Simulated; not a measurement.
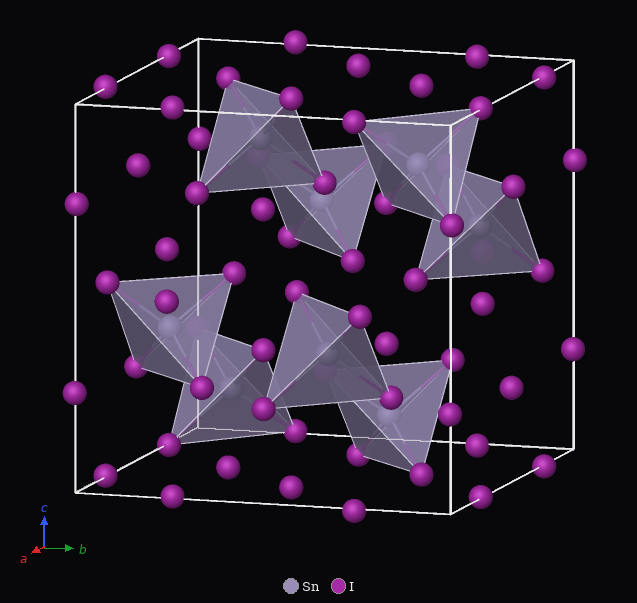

The image is a polyhedral drawing of a crystal, viewed slightly off an axis. The edges of the conventional unit cell are marked.

Sticks mark I–Sn up to 3.41 Å (cut-off distances).

The composition is SnI$_{4}$.

Question: Give the coordination environment of Sn.

Answer: Each Sn has four I in a tetrahedral arrangement.

Question: What lies around I?

Answer: One Sn.

Question: How do the bonded atoms link up through the crystal?

Answer: The bonds build separate SnI4 groups.

Question: Identify the polyhedra and their connectivity.

Answer: The polyhedra are SnI4 tetrahedra; they share no atoms with one another.

Provenance: a structure as deposited in the Crystallography Open Database. The atoms were relaxed in a fixed cell with the program, DFT, PBE, plane-wave PAW, scalar-relativistic.

A run of the calculation behind this (40 atoms in its input) needed 5.7 min of wall time on 4 threads of Intel Xeon Platinum 8259CL (Skylake/Cascade Lake), with a peak memory of 7.6 GiB. The host was shared, and the program was a development build.
